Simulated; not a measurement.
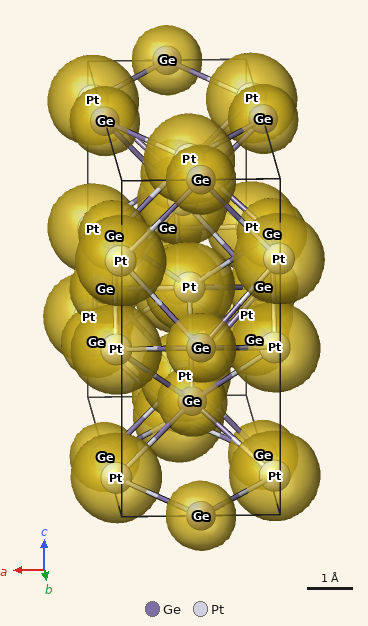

Figure. Ge2Pt3. Isosurface of the valence charge density (pseudo) at 0.8 e/Å³ (yellow), seen at an oblique angle. Sticks mark near contacts.

Space group Cmcm; a structure taken from a database or generated by program, which may or may not match a known phase; computed pressure about −5 GPa in this cell.

Level of theory: DFT r2SCAN, scalar-relativistic, plane waves, PAW.

> Which contacts does the surface bridge?

At this value the density breaks into separate islands; it holds about 75 % of the electrons treated as valence (semicore included). It bridges none of the near contacts. It is pinched off along the sampled Ge–Pt (2.58 Å), Ge–Pt (2.64 Å) and Ge–Pt (2.69 Å) contacts. On the grid the lowest density along these lines, outside the cores, is 0.43 e/Å³ (Ge–Pt, 2.58 Å), 0.39 e/Å³ (Ge–Pt, 2.64 Å) and 0.36 e/Å³ (Ge–Pt, 2.69 Å).

> How much charge does the calculation move between the atoms?

Electrons move from Ge towards Pt. Bader charges: Ge +0.69 and Pt −0.46 e.

The r2SCAN single point behind this (10 atoms in its input) needed 3 min on 4 threads of Intel Xeon Platinum 8488C (Sapphire Rapids), with a peak memory of 4.7 GiB. The host was shared, so the time is rough. The program was a development build.
